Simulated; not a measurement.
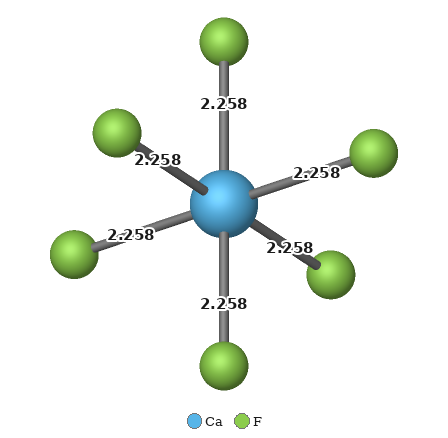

The surroundings of site Ca1 (at 0.500, 0.500, 0.500) in CsCaF$_{3}$ (Pm-3m, No. 221), with bond lengths in Å.

Origin of the cell: coordinates from a relaxation with DFT, r2SCAN, plane waves, PAW.

```yaml
crystal:
  lattice:
    - [4.51609, 0.00000, 0.00000]
    - [0.00000, 4.51609, 0.00000]
    - [0.00000, 0.00000, 4.51609]
  atoms:
    - { symbol: Cs, position: [0.00000, 0.00000, 0.00000] }
    - { symbol: Ca, position: [0.50000, 0.50000, 0.50000] }
    - { symbol: F, position: [0.00000, 0.50000, 0.50000] }
    - { symbol: F, position: [0.50000, 0.00000, 0.50000] }
    - { symbol: F, position: [0.50000, 0.50000, 0.00000] }
```

Bond valence s = exp((R0 − d)/b), R0 fitted to published crystal structures with b = 0.37 Å; R0 in Å: Ca2+–F 1.845.

Q: Calculate the bond-valence sum of Ca1 from the bonds drawn.

A: 6 × 0.328 = 1.97 v.u., against a formal valence of 2: a close match.

Further R0 (Å): Cs+–F 2.283.

Q: And over the whole structure?

A:
| site | x, y, z | formal valence | bond-valence sum | difference |
| --- | --- | --- | --- | --- |
| Cs1 | 0.000, 0.000, 0.000 | +1 | 1.02 | 0.02 |
| Ca1 | 0.500, 0.500, 0.500 | +2 | 1.96 | -0.04 |
| F1 | 0.000, 0.500, 0.500 | −1 | 1.00 | 0.00 |

These sums include all anions within 5 Å. The global instability index (root mean square of the differences over all atoms) is 0.02 v.u.: little strain.

Run time: the r2SCAN relaxation behind this (5 atoms in its input) took 12 s of wall time on 2 threads of AMD EPYC 7R13 (Zen 3), with a peak memory of 0.76 GiB. Command: `dft run input.yaml --threads 2 --pin off --max-ram 29491MiB --backend cpu --events-out ev --progress --plain --runs-dir out`. The host was shared with other jobs. The program was a development build.
